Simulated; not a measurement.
## ZnSe: 6 runs along one coordinate

System: ZnSe (R3m, 2 atoms in the cell).
Method: DFT, PBE, all-electron PAW with datasets made for the crystal, scalar-relativistic, no spin polarisation.

The 6 runs differ only in the geometry, by a strain of the cell at fixed fractional positions. Against run 4, the strain is εxx = −0.01 η, εxy = η, εxz = η, εyy = −0.01 η, εyz = η and εzz = −0.01 η. The structure derives from an entry of the Crystallography Open Database.

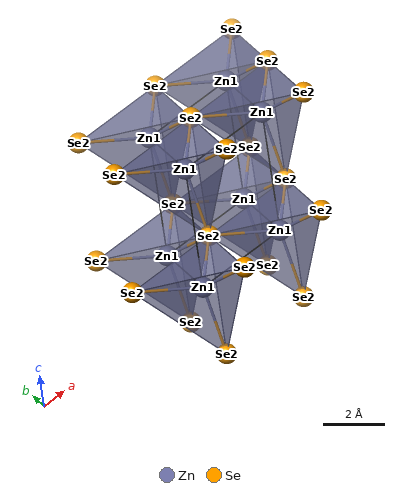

Figure 1. The structure of run 4 (polyhedral view of the reduced cell, seen slightly off an axis; polyhedra are completed across the faces of the cell; atoms are numbered from 1 in the order of the input).

### Input of run 4
```yaml
crystal:
  lattice:
    - [0.028338, 2.847969, 2.847969]
    - [2.847969, 0.028338, 2.847969]
    - [2.847969, 2.847969, 0.028338]
  atoms:
    - { symbol: Zn, position: [0.0, 0.0, 0.0] }
    - { symbol: Se, position: [0.75, 0.75, 0.75] }
kpoints:
  mp_grid: { grid: [8, 8, 8] }
scf:
  occupations: { method: fermi_dirac, width: 0.03 }
hamiltonian:
  xc: pbe
  pseudopotentials: { kind: all_electron, datasets: crystal }
output:
  forces: true
  stress: true
  eigenvalues: true
  efg: { contact_densities: true }
```

Command:
```bash
dft run input.yaml --threads 1 --pin off --max-ram 3072MiB --backend cpu --events-out ev --progress --plain --runs-dir out
```

Lattice vectors (Å) and fractional positions of run 4:
```
   0.028338    2.847969    2.847969
   2.847969    0.028338    2.847969
   2.847969    2.847969    0.028338
Zn  0.000000  0.000000  0.000000
Se  0.750000  0.750000  0.750000
```

Run 3 differs from it as follows:
```diff
-    - [0.028338, 2.847969, 2.847969]
-    - [2.847969, 0.028338, 2.847969]
-    - [2.847969, 2.847969, 0.028338]
+    - [-0.028338, 2.819631, 2.819631]
+    - [2.819631, -0.028338, 2.819631]
+    - [2.819631, 2.819631, -0.028338]
```

### Results, with one run withheld

```tsv
run	strain parameter η (%)	free energy per atom, from the lowest run given (meV)	pressure (GPa)	gap on the mesh (eV)
1	−1.9901	10.81	2.40	1.21
2	−1.4926	4.00	2.24	1.23
3	−0.9951	?	?	?
4	0.0000	0.00	2.15	1.27
5	0.4975	3.64	2.23	1.25
6	0.9951	9.55	2.38	1.22
```

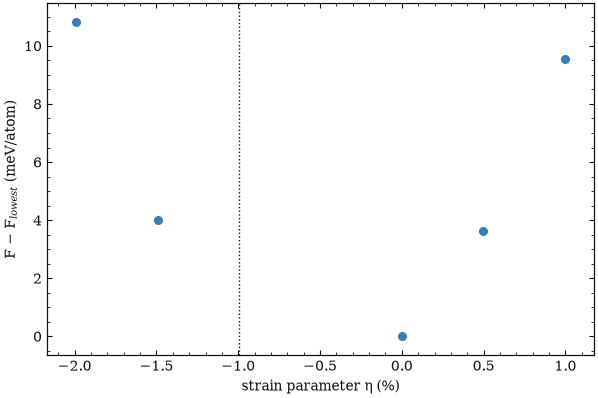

Figure 2. Free energy per atom of the runs given; the dotted line marks run 3.

What should run 3 give?

A cubic polynomial in the coordinate, fitted to the 5 runs given, misses them by at most 0.01 meV per atom. With x = η + 0.3980, it reads F = −1.2073 + 1.0326 x + 5.0753 x² − 0.19711 x³ (meV per atom). At run 3 it gives 0.03 meV per atom, and the run itself gives 0.04. The fit has its minimum at η = −0.4991 %. The gap on the mesh lies between 1.21 eV (run 1) and 1.27 eV (run 4); run 3 has 1.26 eV. These are gaps of this functional on this mesh, which can miss the band edges; they aren't the measured gap.

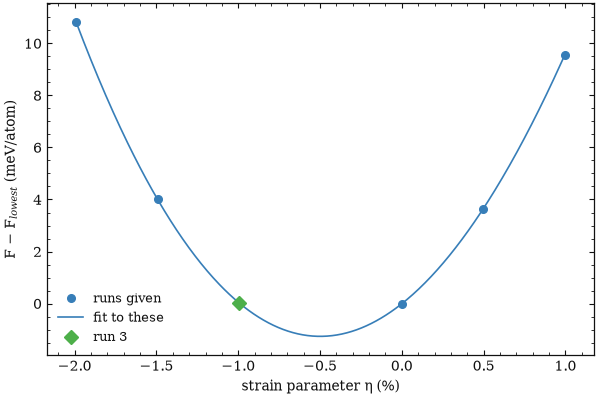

Figure 3. The fit and the withheld run.

### Output, shortened to warnings, some set-up lines, iterations and results (run 3)
```
Basis set: ecut = 220 eV, 331 PW (Γ), exchange–correlation on 48×48×48 points (8 copies of the dense FFT grid, shifted against one another)
Symmetry: 6 space group operations
k-points: 65 of 512 (time reversal used)
Initial density: superposition of atomic densities (neutral atoms: chi_scale 0, normalization atom)
[...]
SCF iter   1: F=—  HF=-115000.283906 eV  |F-HF|=—  |Δ(HF+E_count)|=         —  Δρ=3.40e-2  dr2=8.52e-1  ethr=4.92e-3  ⟨swp⟩=3.2  Hψ=4970  notcnv=0
SCF iter   2: F=—  HF=-115000.105689 eV  |F-HF|=—  |Δ(HF+E_count)|=   1.78e-1  Δρ=1.24e-2  dr2=4.69e-2  ethr=2.57e-4  ⟨swp⟩=2.4  Hψ=3878  notcnv=0  defer=1
SCF iter   3: F=—  HF=-115000.100582 eV  |F-HF|=—  |Δ(HF+E_count)|=   5.11e-3  Δρ=6.66e-3  dr2=1.76e-2  ethr=2.57e-4  ⟨swp⟩=3.0  Hψ=2438  notcnv=0  defer=2
SCF iter   4: F=—  HF=-115000.099877 eV  |F-HF|=—  |Δ(HF+E_count)|=   7.06e-4  Δρ=1.24e-3  dr2=6.25e-4  ethr=9.75e-5  ⟨swp⟩=3.0  Hψ=2541  notcnv=0  defer=1
SCF iter   5: F=—  HF=-115000.101232 eV  |F-HF|=—  |Δ(HF+E_count)|=   1.36e-3  Δρ=2.66e-4  dr2=1.32e-5  ethr=3.47e-6  ⟨swp⟩=3.0  Hψ=2022  notcnv=0  defer=1
SCF iter   6: F=—  HF=-115000.101276 eV  |F-HF|=—  |Δ(HF+E_count)|=   4.33e-5  Δρ=1.25e-4  dr2=3.07e-6  ethr=7.34e-8  ⟨swp⟩=3.0  Hψ=2175  notcnv=0  defer=1
SCF iter   7: F=—  HF=-115000.101290 eV  |F-HF|=—  |Δ(HF+E_count)|=   1.49e-5  Δρ=5.72e-5  dr2=2.10e-6  ethr=1.71e-8  ⟨swp⟩=3.0  Hψ=2016  notcnv=0
SCF iter   8: F=—  HF=-115000.101288 eV  |F-HF|=—  |Δ(HF+E_count)|=   2.74e-6  Δρ=7.91e-6  dr2=2.38e-8  ethr=1.17e-8  ⟨swp⟩=3.0  Hψ=1953  notcnv=0  defer=1
SCF iter   9: F=-115000.101288 eV  HF=-115000.101288 eV  |F-HF|=3.06e-10  |Δ(HF+E_count)|=   4.93e-9  Δρ=1.02e-6  dr2=2.80e-10  ethr=1.32e-10  ⟨swp⟩=3.0  Hψ=1960  notcnv=0
SCF 1 converged in 9 iterations: F = -115000.101278 eV  dr2 = 2.80e-10
  Residual-converged pass: ⟨swp⟩=3.8  Hψ=1533  notcnv=0  max |occ|·‖R‖ = 5.1e-6 eV (tolerance 5.3e-6 eV)  dr2=2.80e-10  dr2_onsite=2.07e-8  max |Δocc| = 1.5e-14
SCF converged after 9 iterations
Free energy (F): -115000.101278 eV
Harris-Foulkes:  -115000.101278 eV  (|F-HF|=3.06e-10)
Internal energy: -115000.101278 eV  (E = F + TS)
E sigma→0 (E₀):  -115000.101278 eV
Past the cutoff: the bands carry plane waves up to 1.75 times it, of which those up to 1.5 times it add -0.000398 eV an atom, each by itself; the spheres take 0.000509 eV an atom off the energy for waves past 1.75 times it
By the cutoff:   a pressure is off by up to 0.008 GPa (1.2 times the spheres' own share and the shells' term, over an atom's volume, and 0.004 GPa: a bound that held against runs at twice the plane waves)
Past the cutoffs: a stress includes 0.0051 GPa for waves and charges beyond them, in addition to the slope of what the spheres take
In the spheres:  the bands' charges fall short by 3.8e-6 e at most (sound up to 1e-3), those of shells solved beside the bands by 1.1e-7 e (sound up to 5e-4)
Fermi energy:    8.710562 eV
--- Per-component energies (eV) ---
  E_band       = 42.046696
  E_kinetic    = 145.739793
  E_local      = -3448.887276  (includes V_loc(G=0)·N_el)
  E_nonlocal   = -228.301006
  E_hartree    = 1575.534557
  E_xc         = -113.722711
  E_vxc        = -134.359560  (∫ρ·V_xc dr)
  E_paw        = -119442.167524  (= ΣΔE_a)
  E_vpaw       = -8675.776686  (= ΣTr[D̂ρ^β])
  E_ewald      = -2720.860002
  E_smearing   = -0.000000  (= −TS)
  E_closure    = 9232.562891  (closes the sum)
  Σ components = -115000.101278   (vs F -115000.101278, Δ=0.00e0)
  The terms above E_closure are by the made datasets' own strengths, without shells solved beside the bands.
--- Forces (eV/Å), atoms counted from 1 ---
  atom   1  Zn     0.06076565     0.06076565     0.06076565
  atom   2  Se    -0.06076475    -0.06076475    -0.06076475
  max |Σ_I F_I| component: 8.96e-7 eV/Å
--- Stress (GPa, compression-positive) ---
        2.150037       0.599499       0.599499
        0.599499       2.150037       0.599499
        0.599499       0.599499       2.150037
  P = ⅓ Tr σ = 2.1500 GPa (21.500 kbar)
  It holds what live shells' own plane waves past their cutoff add
--- PAW observables at the nuclei: V_zz in 10²¹ V/m², potentials from the cell's mean, atoms counted from 1 ---
  atom   1  Zn V_zz =    -0.566297   η = 0.0000   by run symmetry: allowed
            electrostatic potential = -3941.882429 V   contact ρ = 166678.147656 e/Å³
  atom   2  Se V_zz =    -0.631152   η = 0.0000   by run symmetry: allowed
            electrostatic potential = -4709.524346 V   contact ρ = 262943.862679 e/Å³
```

Run times: 6 timed runs behind this (inputs of 2 atoms) took 13 to 15 s of wall time each (median 14 s), on one thread of Arm Neoverse V2. The hosts were shared, and the program was a development build.
